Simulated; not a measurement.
A periodic structure is given below.

```
CELL_PARAMETERS angstrom
3.56280 0.00000 0.00000
-1.78140 3.08547 0.00000
0.00000 0.00000 31.99056
ATOMIC_POSITIONS crystal
Mo 0.66667 0.33333 0.50000
Mo 0.33333 0.66667 0.73029
Mo 0.33333 0.66667 0.26971
Te 0.66667 0.33333 0.78619
Te 0.66667 0.33333 0.32567
Te 0.33333 0.66667 0.55595
Te 0.66667 0.33333 0.67433
Te 0.66667 0.33333 0.21381
Te 0.33333 0.66667 0.44405
```

Characterise the structure given above.

Answer. The formula is Te₂Mo. Content of the cell: 6 Te, 3 Mo (Z = 3). The polyhedra are MoTe6 trigonal prisms; they share edges. Each Mo is bonded to six Te in a trigonal prismatic arrangement at 2.73 Å. The coordination shell of Te holds three Mo in a trigonal pyramidal arrangement at 2.73 Å. The bonds build Te2Mo layers parallel to (001).

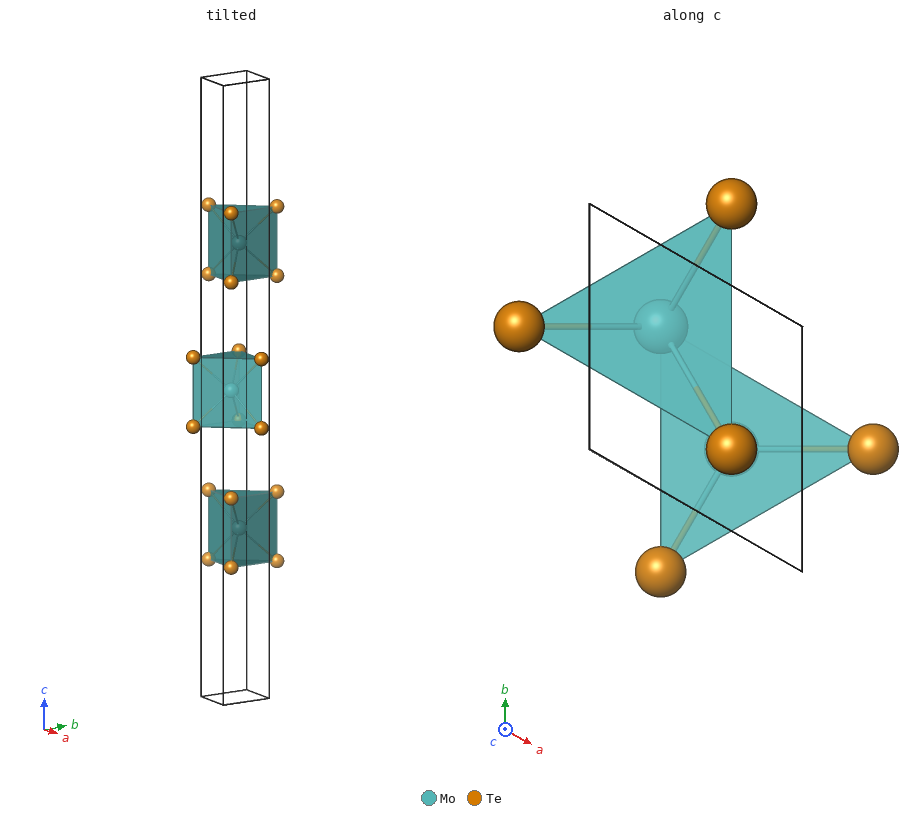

A polyhedral picture of a crystal structure, seen slightly off an axis and along the c axis. One simulation cell is outlined, and atoms on its boundary appear in each equivalent place. A few atoms beyond the faces are included. Colours: tellurium orange, molybdenum teal.

The model was built from a structure listed in the Materials Project, with elements exchanged, so it need not be a known form of the compound. Earlier steps of the study may have refined or changed the cell and positions. It was set up as input for a calculation with the program.

Timing: the run behind this (9 atoms in its input, 3 SCF iterations) was stopped at its time limit after 5.2 min of wall time on 2 threads of Arm Neoverse V1, with a peak memory of 1.5 GiB. Command: `dft run input.yaml --threads 2 --pin off --max-ram 5120MiB --backend cpu --events-out ev --progress --plain --runs-dir out`. The host was shared, and the program was a development build.
